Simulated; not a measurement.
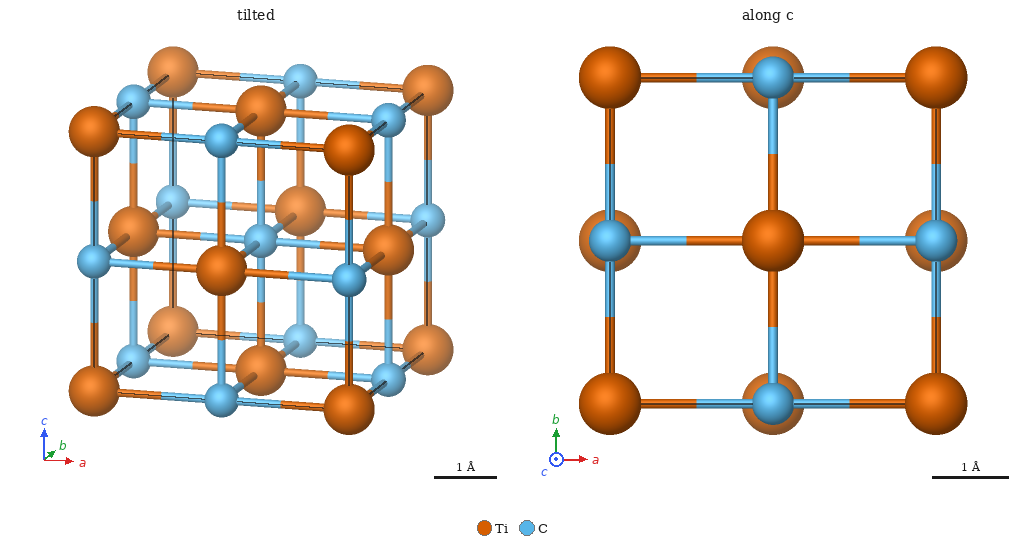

Shown here is a ball-and-stick view of the crystal, taken slightly off an axis and along the c axis. One conventional unit cell is framed, with atoms on its boundary repeated. Cell: a = 4.33 Å, b = 4.33 Å, c = 4.33 Å, α = 90.00°, β = 90.00°, γ = 90.00°.

Starting structure: a structure as deposited in the Crystallography Open Database. Earlier steps of the study, as a rule a relaxation of our own, may have changed the cell and positions, so they can lie some per cent off the listed ones. An electronic-structure calculation with the program was run on it.

Question: What is this?

Answer: Its composition is TiC. The structure has Fm-3m (No. 225) symmetry and a face-centred cubic lattice. Prototype: rock salt (NaCl type). The cell has 8 atoms, namely 4 Ti, 4 C. The coordination shell of Ti holds six C in an octahedral arrangement at about 2.2 Å. Each C atom is coordinated by six Ti in an octahedral arrangement at about 2.2 Å. Some metal-metal contacts may not be counted. The bonds build a three-dimensional framework.

The calculation used DFT PBE, scalar-relativistic, plane waves, PAW, with a plane-wave cutoff of 420 eV, k-points about 0.16 Å⁻¹ apart, Gaussian smearing of 0.1 eV, no spin polarisation.

Question: What is the electronic character?

Answer: No gap: in this calculation bands cross the Fermi level.

Question: List the Bader charges.

Answer: Ti +1.69 e; C -1.69 e.

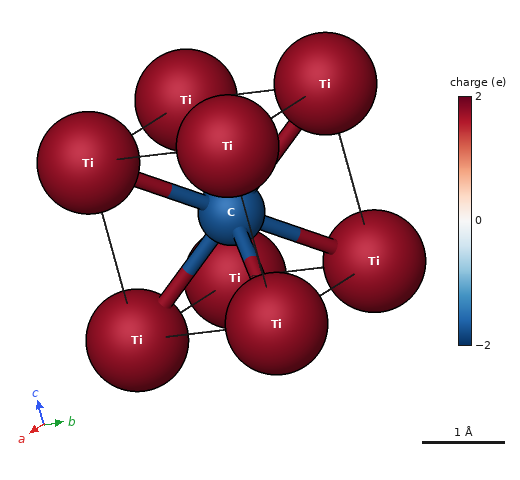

The atoms coloured by those charges. The run's cell of 2 atoms is drawn, so axes and origin can differ from the first picture.

Question: Are forces and stress small enough to call this relaxed?

Answer: Yes. All forces vanish to within 0.01 eV/Å. The pressure is 0.0 GPa, close to zero.

Timing: a run of the PBE single point behind this (2 atoms in its input) took 21 s of wall time on one thread of Intel Xeon Platinum 8259CL (Skylake/Cascade Lake). Command: `dft run input.yaml --threads 1 --pin off --max-ram 2560MiB --backend cpu --events-out ev --progress --plain --runs-dir out`. The host was shared, so the time is rough. The program was a development build.
